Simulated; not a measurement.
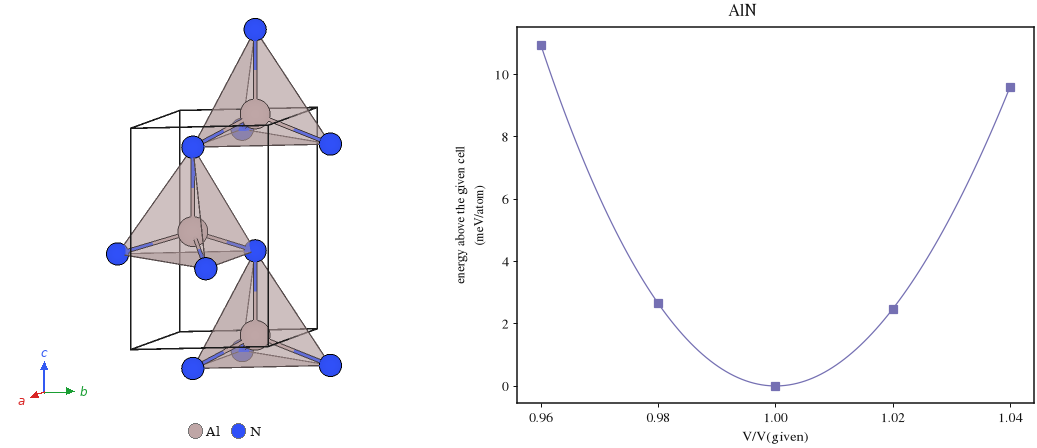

Plotted: energy above the given cell against V/V(given) for AlN, space group P6_3mc (No. 186). The conventional cell is drawn beside the plot.

The given structure:
```yaml
crystal:
  lattice:
    - [3.13023, 0.00000, 0.00000]
    - [-1.56512, 2.71086, 0.00000]
    - [0.00000, 0.00000, 5.01807]
  atoms:
    - { symbol: Al, position: [0.33333, 0.66667, 0.00173] }
    - { symbol: Al, position: [0.66667, 0.33333, 0.50173] }
    - { symbol: N, position: [0.33333, 0.66667, 0.38327] }
    - { symbol: N, position: [0.66667, 0.33333, 0.88327] }
```

Calculation: plane-wave density functional theory, PAW datasets, Gaussian smearing 0.05 eV: equation of state, the given cell scaled in volume with shape and atoms relaxed at each volume (as far as symmetry leaves them free); third-order Birch-Murnaghan fit. Level: PBE, no spin polarisation.

- PAW set: soft_2
- wave cutoff: 420 eV
- k mesh: 12×12×8
- symmetry use: detected

V(given) is 10.65 Å³/atom.

From this curve and the settings, what does the calculation give for the pressure and gap on the k mesh at the same points?

The pressure falls from 8.5 GPa at V/V(given) 0.96 to −7.0 GPa at 1.04, and changes sign near 1.00. The gap on the k mesh stays open and runs from 4.375 eV at V/V(given) 0.96 to 3.708 eV at 1.04.

```tsv
V/V(given)	pressure (GPa)	gap on the k mesh (eV)
0.96	8.5	4.375
0.98	4.1	4.204
1.00	0.0	4.034
1.02	-3.7	3.868
1.04	-7.0	3.708
```

Wall-clock times with 4 atoms in the input, where recorded: PBE fixed-volume relaxation (4 runs), 4.5 to 6 s each; PBE single point, 17 s. They ran on 4 threads of Arm Neoverse V2. Launch command: `dft run input.yaml --threads 4 --pin off --max-ram 7168MiB --backend cpu --events-out ev --progress --plain --runs-dir out`. Each time covers all that its run computed. The hosts were shared with other jobs. The program was a development build.
